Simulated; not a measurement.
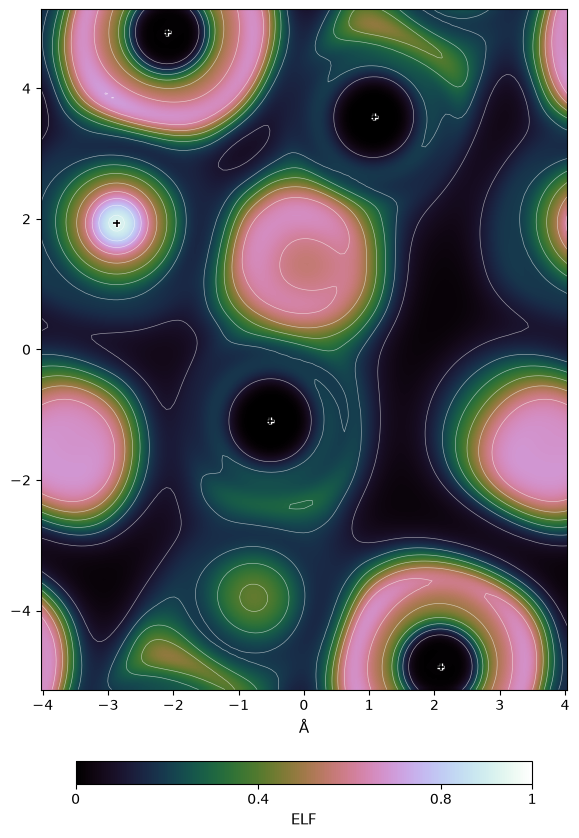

The ELF on a plane through atoms (crosses mark nuclei in the plane).

Theory: Kohn-Sham DFT of a periodic cell, PBE, built-in PAW.

Candidates:
A. ZnCdTe, a = 7.36 Å, b = 7.46 Å, c = 7.00 Å, α = 90.00°, β = 116.99°, γ = 90.00°. Space group Cc; a cell that goes back to a database of computed crystals (as listed there, or changed since), not necessarily the ambient phase; computed pressure about −2 GPa in this cell.
B. Cr3Fe, a = 3.41 Å, b = 3.41 Å, c = 8.13 Å, α = 90.00°, β = 90.00°, γ = 90.00°. Space group I4/mmm; a cell that goes back to a database of computed crystals (as listed there, or changed since), not necessarily the ambient phase; computed pressure about −4 GPa in this cell; spin-polarised.
C. SrMg2, a = 4.05 Å, b = 4.05 Å, c = 14.96 Å, α = 90.00°, β = 90.00°, γ = 120.00°. Space group P1; a structure from a database of computed crystals, not necessarily the ambient phase; changed on purpose from its base cell (atoms moved at random by about 0.05 A).

Question: Which system is this?

Answer: Candidate A: ZnCdTe on the (011) plane of the conventional cell, which holds Te, Cd and Zn. Cd–Te (3.03 Å): the ELF peaks at about 0.70 in the valence shell of Te, 1.2 Å from its nucleus, and drops to about 0.15 between the two atoms.

Run times: 3 timed runs behind this (PBE single point; inputs of 4 to 6 atoms) took 38 to 75 s of wall time each, on 2 threads of Intel Xeon at 2.5 GHz (Skylake/Cascade Lake). Launch command: `dft run input.yaml --threads 2 --pin off --max-ram 5120MiB --backend cpu --events-out ev --progress --plain --runs-dir out`. The hosts were shared with other jobs. The program was a development build.
